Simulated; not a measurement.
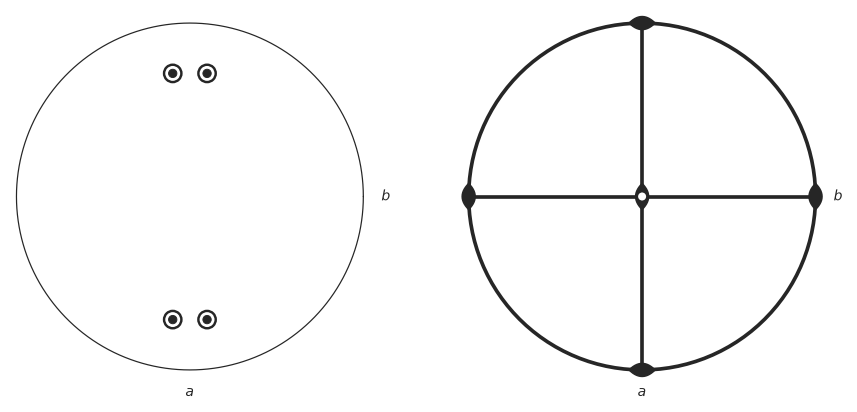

Stereographic projection: filled dots lie in the upper hemisphere, open rings in the lower; heavy lines are mirror planes (a heavy rim: a mirror in the plane of the page); lens, triangle, square and hexagon are 2-, 3-, 4- and 6-fold axes, a lens in an open square is −4, a triangle in an open hexagon −6; thin dashed diameters join the ends of axes that lie in the page; a small open circle marks inversion. The c axis points at the viewer. Left: one general form; right: the symmetry elements. Computed from the symmetry operations of a computed or model structure of composition TiSi.

Which point group is this?

Answer. mmm (D2h), order 8, orthorhombic system: three twofold axes, three mirror planes, an inversion centre.

Which physical properties does it allow?

Answer. It is centrosymmetric, so neither piezoelectric nor pyroelectric; it is not chiral.

The PBE single point behind this (8 atoms in its input) took 83 s (wall time) on one thread (processor not recorded). The program was a development build.
